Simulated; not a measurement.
**Run report: B$_{24}$HN$_{23}$, single-point calculation (part 2 of 2)**

Continued. System: B$_{24}$HN$_{23}$ (defect cell, 48 atoms in the cell). Method: DFT PBE, scalar-relativistic, plane waves, PAW, spin-polarised; cutoff 420 eV, 2×2×2 k-mesh, Gaussian smearing of 0.05 eV, collinear spins. The structure derives from an entry of the Crystallography Open Database.

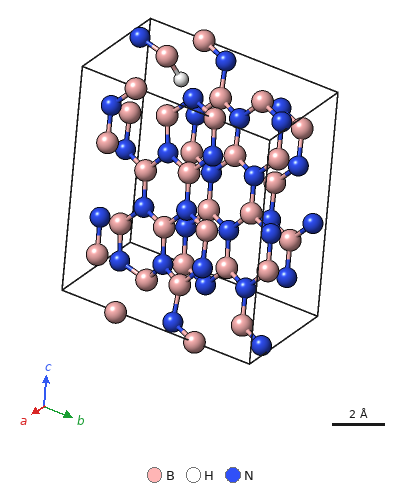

*The input geometry (ball-and-stick view of the cell of the calculation, seen slightly off an axis). An atom can appear more than once, as a periodic image.*

## Output, continued
```
--- Forces (eV/Å), atoms counted from 1 ---
  atom   1  B     -0.00072452    -0.00510904    -0.00365665
  atom   2  B     -0.00100451     0.00046986     0.00513736
  atom   3  B     -0.00538759     0.00033464     0.00328859
  atom   4  B      0.00415483    -0.00183677    -0.01691342
  atom   5  B      0.00105318     0.00068222     0.00718281
  atom   6  B      0.00265903     0.00615239     0.00163899
  atom   7  B      0.00164055     0.00317561    -0.00463547
  atom   8  B      0.00235921    -0.00054445    -0.00201139
  atom   9  B     -0.00432438    -0.00110464    -0.00717172
  atom  10  B      0.00053361    -0.00016862     0.00124657
  atom  11  B      0.00497641    -0.00672364    -0.01864442
  atom  12  B      0.00063865     0.00083640    -0.01014460
  atom  13  B     -0.00342058    -0.01721987    -0.01202848
  atom  14  B      0.00146012    -0.00039401    -0.00671476
  atom  15  B     -0.02151031    -0.00258114     0.00742325
  atom  16  B      0.00352336    -0.00558554     0.00583582
  atom  17  B      0.00137850    -0.00432092    -0.00434812
  atom  18  B      0.00631346     0.00896079    -0.00559345
  atom  19  B      0.00227752     0.00764362     0.00211334
  atom  20  B     -0.00130201     0.00416168    -0.00485615
  atom  21  B      0.01123348    -0.00263869     0.00448993
  atom  22  B     -0.00369010    -0.00326059    -0.00934753
  atom  23  B      0.00115546     0.00183444     0.00453845
  atom  24  B     -0.00841750    -0.00318556     0.02331337
  atom  25  H     -0.00697193    -0.00358680     0.00145739
  atom  26  N     -0.00147733     0.00322887    -0.00093766
  atom  27  N      0.00196660     0.00424073     0.00142728
  atom  28  N     -0.00284048    -0.00077885     0.00609831
  atom  29  N     -0.00252124    -0.00139871    -0.00102152
  atom  30  N      0.00318937     0.00289135    -0.00128501
  atom  31  N     -0.00283888    -0.00499272    -0.00135599
  atom  32  N      0.00112739    -0.00100534     0.00570723
  atom  33  N      0.00013152    -0.00164698     0.00103410
  atom  34  N      0.01372890    -0.00073985    -0.01109192
  atom  35  N      0.00189711     0.00722689     0.00131543
  atom  36  N      0.00063996     0.01013919    -0.00985559
  atom  37  N     -0.00093235     0.00269293     0.01019125
  atom  38  N      0.00057588     0.00022519    -0.00352869
  atom  39  N      0.00154094    -0.00015977     0.00322486
  atom  40  N      0.00446508     0.00648134     0.00387536
  atom  41  N      0.00093167    -0.00067447    -0.00269903
  atom  42  N     -0.00167716    -0.00058443     0.00599609
  atom  43  N     -0.00058961     0.00089232     0.00262224
  atom  44  N     -0.00164622    -0.00219466     0.00156611
  atom  45  N      0.00006213    -0.00086025     0.00661307
  atom  46  N     -0.00469708     0.00198714     0.00370818
  atom  47  N     -0.00087057    -0.00029300     0.01216242
  atom  48  N      0.00122742    -0.00067009     0.00463524
  max |Σ_I F_I| component: 3.04e-6 eV/Å
--- Band table (eV; the first three rows and the last of 16) ---
  k-point 0 ↑: bands = ["-13.1203", "-12.7850", "-11.6315", "-11.6048", "-11.5259", "-11.5239", "-11.5090", "-11.4989", "-11.4925", "-11.4838", "-11.4414", "-11.3992", "-11.2673", "-10.7123", "-9.9577", "-9.9199", "-9.9177", "-9.9069", "-9.8332", "-9.5477", "-9.3326", "-9.3310", "-9.2628", "-4.2467", "-4.2396", "-4.2371", "-4.2143", "-4.0258", "-4.0007", "-3.2936", "-3.2755", "-3.0880", "-2.8896", "-2.7169", "-2.4898", "-2.4655", "-2.3949", "-2.2534", "-1.5589", "-0.8727", "-0.8717", "-0.8517", "-0.8474", "-0.8400", "-0.8388", "-0.8214", "-0.8054", "-0.7912", "-0.4557", "-0.3618", "0.3199", "0.3890", "0.4721", "0.5333", "0.5374", "0.5395", "0.5824", "0.6322", "0.6568", "0.7187", "0.7469", "0.7485", "0.7532", "0.7603", "0.7695", "0.7861", "0.8085", "0.8665", "1.0005", "1.1398", "1.3296", "1.3738", "1.4232", "1.5052", "1.5554", "1.6337", "1.7540", "2.3820", "2.4991", "2.7311", "2.8347", "2.8649", "3.3316", "3.3571", "3.3717", "3.6861", "3.7255", "3.7962", "4.0543", "4.2716", "4.5428", "4.5467", "4.6416", "5.0094", "8.4967", "9.0052", "9.2446", "9.3692", "9.3877", "9.4112", "9.4296", "9.5892", "9.6966", "10.0203", "10.3166", "10.6049", "10.7381", "12.0450", "12.3567", "12.4631", "12.4891", "12.6138"]
  k-point 1 ↑: bands = ["-12.7711", "-12.6842", "-12.4828", "-12.2965", "-11.8773", "-11.8663", "-11.7993", "-11.6100", "-10.6296", "-10.5898", "-10.5852", "-10.5812", "-10.5721", "-10.5347", "-10.4630", "-10.2506", "-10.0906", "-10.0400", "-9.9310", "-9.8081", "-9.6869", "-9.6667", "-9.6270", "-3.9699", "-3.9304", "-3.9000", "-3.8040", "-3.5937", "-2.9856", "-2.9662", "-2.9601", "-2.9520", "-2.9492", "-2.9447", "-2.9280", "-2.9003", "-2.8932", "-2.5956", "-2.1664", "-1.4158", "-1.2187", "-1.2026", "-1.1498", "-1.0655", "-0.9910", "-0.9300", "-0.8297", "-0.8045", "-0.7125", "-0.4431", "-0.4311", "-0.1765", "-0.1195", "0.2629", "0.4646", "0.4698", "0.4718", "0.4812", "0.5075", "0.6658", "0.8330", "0.8849", "0.9718", "1.0313", "1.1545", "1.2146", "1.4787", "1.6810", "1.7258", "1.7278", "1.8117", "1.8638", "1.8712", "1.9016", "2.2217", "2.5130", "2.5683", "2.5868", "2.6443", "2.6796", "2.6862", "2.7326", "2.8334", "2.8827", "2.9137", "2.9290", "3.0225", "3.4576", "3.6770", "3.8862", "4.2222", "4.3527", "4.4565", "4.9560", "8.6359", "9.1958", "9.3393", "9.8421", "10.0061", "10.1560", "10.2424", "10.3638", "10.4375", "10.6652", "10.7483", "10.7815", "10.8662", "10.8806", "10.9143", "10.9533", "11.0473", "11.0885"]
  k-point 2 ↑: bands = ["-12.7034", "-12.6715", "-12.4692", "-12.4304", "-11.9680", "-11.8843", "-11.7861", "-11.3980", "-10.6721", "-10.6532", "-10.6061", "-10.5887", "-10.5276", "-10.5174", "-10.4418", "-10.3251", "-10.0968", "-10.0385", "-9.9952", "-9.7493", "-9.6836", "-9.6650", "-9.5653", "-3.9446", "-3.9315", "-3.8507", "-3.8120", "-3.6556", "-2.9832", "-2.9628", "-2.9587", "-2.9546", "-2.9458", "-2.9355", "-2.9323", "-2.9288", "-2.8839", "-2.7465", "-1.9495", "-1.3729", "-1.2768", "-1.2035", "-1.1900", "-1.0225", "-0.8842", "-0.8152", "-0.8048", "-0.7642", "-0.5873", "-0.4341", "-0.4190", "-0.3245", "-0.1189", "0.2539", "0.3666", "0.4507", "0.4714", "0.4729", "0.4756", "0.5024", "0.5910", "0.6627", "0.8059", "0.9121", "1.1596", "1.5013", "1.5669", "1.6941", "1.7313", "1.7375", "1.8026", "1.8737", "1.8769", "1.9314", "2.0241", "2.2544", "2.2839", "2.4455", "2.5743", "2.5814", "2.6273", "2.7751", "3.1190", "3.1373", "3.3026", "3.3410", "3.3786", "3.5650", "3.7714", "3.8788", "4.0189", "4.2269", "4.4858", "4.9872", "8.2681", "9.0356", "9.4383", "9.7972", "10.0259", "10.2181", "10.2650", "10.4355", "10.5126", "10.5369", "10.6646", "10.7426", "10.8295", "10.8965", "11.1158", "11.2134", "11.3905", "11.5226"]
  k-point 7 ↓: bands = ["-12.6547", "-12.6257", "-12.6111", "-12.3640", "-11.9687", "-11.9044", "-11.7006", "-11.5632", "-10.6955", "-10.6539", "-10.6339", "-10.5941", "-10.5071", "-10.4613", "-10.4111", "-10.2264", "-10.0445", "-10.0421", "-9.9794", "-9.8125", "-9.6762", "-9.6686", "-9.6392", "-3.9528", "-3.9227", "-3.9126", "-3.8281", "-3.5958", "-2.9955", "-2.9809", "-2.9666", "-2.9607", "-2.9454", "-2.9407", "-2.9231", "-2.8923", "-2.8660", "-2.5800", "-2.1475", "-1.3612", "-1.2126", "-1.2032", "-1.1650", "-1.0121", "-0.8245", "-0.8046", "-0.7503", "-0.4791", "-0.4165", "-0.3856", "-0.2248", "-0.1805", "-0.1271", "-0.0257", "0.0563", "0.0677", "0.2295", "0.2904", "0.4689", "0.4755", "0.4846", "0.4866", "0.6436", "0.9128", "1.2017", "1.5774", "1.7176", "1.7219", "1.7966", "1.8627", "1.8736", "1.8898", "1.9191", "1.9841", "2.0224", "2.0697", "2.1082", "2.2566", "2.5824", "2.5839", "2.6043", "2.7751", "3.4502", "3.4671", "3.5226", "3.5557", "3.6045", "3.6342", "3.6923", "3.9214", "4.0752", "4.1149", "4.1476", "4.8945", "8.7259", "9.2922", "9.4113", "9.4498", "9.5184", "10.1643", "10.2965", "10.3103", "10.3718", "10.4453", "10.5241", "10.5605", "10.7532", "10.9332", "11.3783", "11.5011", "11.6464", "11.8540"]
--- Löwdin populations: 48 sites ---
  site symbol       q [e]    m [muB]
     0      B      2.6032    -0.0000
     1      B      2.6097    -0.0000
     2      B      2.6023    -0.0000
     3      B      2.6058    -0.0000
     4      B      2.6044    -0.0000
     5      B      2.6055    -0.0000
     6      B      2.6046    -0.0000
     7      B      2.6070    -0.0000
     8      B      2.6056    -0.0000
     9      B      2.6028    -0.0000
    10      B      2.6030    -0.0000
    11      B      2.6031    -0.0000
    12      B      2.7579    -0.0000
    13      B      2.5992     0.0000
    14      B      2.7589    -0.0000
    15      B      2.6077     0.0000
    16      B      2.6008     0.0000
    17      B      2.5957     0.0000
    18      B      2.6026     0.0000
    19      B      2.6084     0.0000
    20      B      2.6024     0.0000
    21      B      2.5996     0.0000
    22      B      2.5975     0.0000
    23      B      2.7803    -0.0000
    24      H      0.9701    -0.0000
    25      N      5.3352    -0.0000
    26      N      5.3295     0.0000
    27      N      5.3262     0.0000
    28      N      5.3395    -0.0000
    29      N      5.3259     0.0000
    30      N      5.3400    -0.0000
    31      N      5.3352    -0.0000
    32      N      5.3390    -0.0000
    33      N      5.3302     0.0000
    34      N      5.3294     0.0000
    35      N      5.3303     0.0000
    36      N      5.3355     0.0000
    37      N      5.3373     0.0000
    38      N      5.3366     0.0000
    39      N      5.3376     0.0000
    40      N      5.3386     0.0000
    41      N      5.3378     0.0000
    42      N      5.3387     0.0000
    43      N      5.3379     0.0000
    44      N      5.3379     0.0000
    45      N      5.3378     0.0000
    46      N      5.3362     0.0000
    47      N      5.3372     0.0000
  spilling = 0.007194 (of n_electrons = 188.000000)
--- Band densities, each state counted as filled ---
  window                                       electrons  max residual (eV)  cut levels
  e_range: [-2.21, -1.6]             2.125000 + 2.125000             2.6e-6           0
  e_range: [1.6, 2.21]               1.000000 + 1.000000             4.1e-4           0
  e_range: [-1.8, -1.58]             1.000000 + 1.000000             2.6e-6           0
```

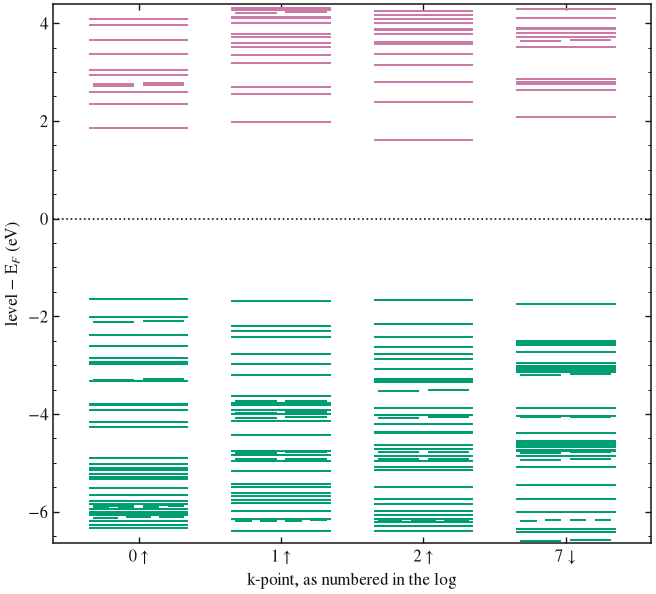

*Kohn–Sham levels near the Fermi level (dotted) at the few k-points that the log prints; levels within 0.02 eV of each other stand side by side.*

Among these points the highest filled and lowest empty levels are 3.26 eV apart; the gap on the full mesh, 3.23 eV, has an edge at a point that isn't printed.

## Results in brief

```csv
quantity,value
outcome,converged
electrons treated,188
free energy,−12643.1783 eV
Fermi energy,6.654 eV
gap on the k-point mesh,3.23 eV
net moment of the cell,0.00 μB
integrated absolute moment,0.00 μB
largest force (length of the vector),0.025 eV/Å
wall time,16 s (CPU time 64 s)
peak memory,1.7 GiB
```

Warnings of the run: no lower state was ruled out.

Hardware used: 4 threads of Arm Neoverse V2. The host was shared with other jobs. The program was a development build.
